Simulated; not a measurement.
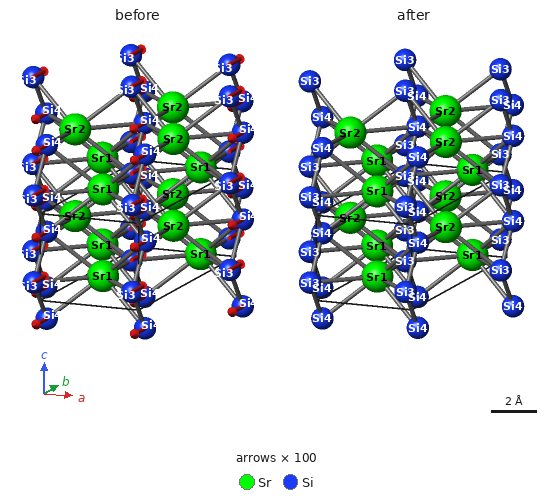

The structure of crystalline SrSi (set up in Cmcm) before (left) and after (right) a relaxation, at one scale. The red arrows give the displacements (the part carried along by the change of the cell is left out), magnified 100 times.

Style: ball-and-stick. Shown: the conventional cell (2 times the calculation's cell), repeated 1 × 1 × 2 with one cell outlined, slightly off an axis. Lengths and directions refer to the drawn axes.

The run lets cell and atoms move.

The calculation used Kohn-Sham DFT of a periodic cell, PBEsol, built-in PAW.

The input:
```yaml
crystal:
  lattice:
    - [2.415, -5.665, 0.0]
    - [2.415, 5.665, 0.0]
    - [0.0, 0.0, 4.04]
  atoms:
    - { symbol: Sr, position: [0.36, 0.64, 0.25] }
    - { symbol: Sr, position: [0.64, 0.36, 0.75] }
    - { symbol: Si, position: [0.066, 0.934, 0.25] }
    - { symbol: Si, position: [0.934, 0.066, 0.75] }
hamiltonian:
  xc: pbesol
  pseudopotentials: { kind: paw }
kpoints:
  mp_grid: { grid: [6, 6, 7] }
scf:
  occupations: { method: fermi_dirac, width: 0.05 }
output:
  forces: true
  stress: true
  eigenvalues: true
relax:
  f_tol: 0.01
  max_steps: 40
  cell: { stress_tol: 0.05, p_target: 2.0 }
```

Command:
```bash
dft run input.yaml --threads 2 --pin off --max-ram 5632MiB --backend cpu --events-out ev --progress --plain --runs-dir out
```

Question: Describe what moved and what it gained.

Answer: The largest moves relative to the cell, 0.016 Å, are those of Si3 and Si4. Si3 goes along +b. By element the largest moves are Si 0.016 Å, Sr 0.002 Å. The drawn cell changes as follows: a 4.830 → 4.690 Å (−2.9 %), b 11.330 → 11.072 Å (−2.3 %), c 4.040 → 3.965 Å (−1.9 %); the volume changes by −6.9 %. Near-neighbour distances that change, for instance: Sr1–Si3 3.359 → 3.261 Å, Sr1–Si4 3.258 → 3.182 Å, Si3–Si4 2.513 → 2.444 Å, Sr1–Si3 (another image) 3.331 → 3.270 Å. The space group stays Cmcm (No. 63). Over 3 accepted moves (4 points after the start) the energy falls by 0.8 meV per atom. With the target pressure of 2 GPa, the enthalpy E + pV changes by −24.6 meV per atom. The largest force component goes from 0.29 to 0.002 eV/Å. Pressure: −1.67 GPa at the start and 1.98 GPa at the end. At 1 point the geometry stayed and the basis and grid were re-selected for the new cell (energy shift of 0.1 meV per atom at most each time).

Timing: the PBEsol cell relaxation behind this (4 atoms in its input) took 7.9 s of wall time on 2 threads of Intel Xeon 6975P-C (Granite Rapids), with a peak memory of 0.48 GiB. The host was shared with other jobs. The program was a development build.
